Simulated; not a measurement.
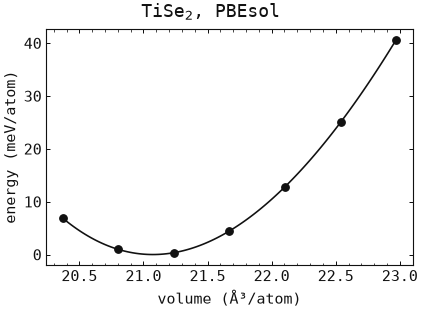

The plot gives the computed energy against volume for TiSe₂, space group P-3m1 (No. 164).

Cell as given: a = 3.536 Å, b = 3.536 Å, c = 6.004 Å, α = 90.00°, β = 90.00°, γ = 120.00°; 3 atoms.

Computed with an electronic-structure code: all-electron LAPW DFT, no spin polarisation; energies at scaled volumes of the given cell, shape and fractions fixed, counted from the fit's minimum, third-order Birch-Murnaghan fit. Level: PBEsol.

```tsv
setting	value
k mesh	9×9×5
occupations	Fermi–Dirac
smearing width	0.05 eV
potentials	all electron LAPW, scalar relativistic
program settings	basis error eV/atom 0.002
```

This calculation gives: equilibrium volume 21.07 Å³/atom and bulk modulus 88.6 GPa.

Now the level changes from PBEsol to LDA. Predict the effect.

The equilibrium volume falls from 21.07 to 20.48 Å³/atom (−2.8 %) and the bulk modulus rises from 88.6 to 95.0 GPa (+7.2 %).

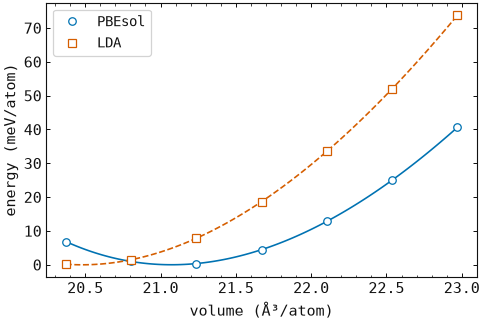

The two results together.

For both, limits of the calculation: the atomic fractions, and in a volume scan the shape, are frozen while scaling, which makes layered, chain and framework solids too stiff.

V0 and the bulk modulus come from third-order Birch–Murnaghan fits.

Wall time of the runs with 3 atoms in the input: LDA equation of state, 27 s; PBEsol equation of state, 28 s. They ran on 2 threads of AMD EPYC 9R45 (Zen 5). This isn't a like-for-like benchmark. The hosts were shared with other jobs. The program was a development build.
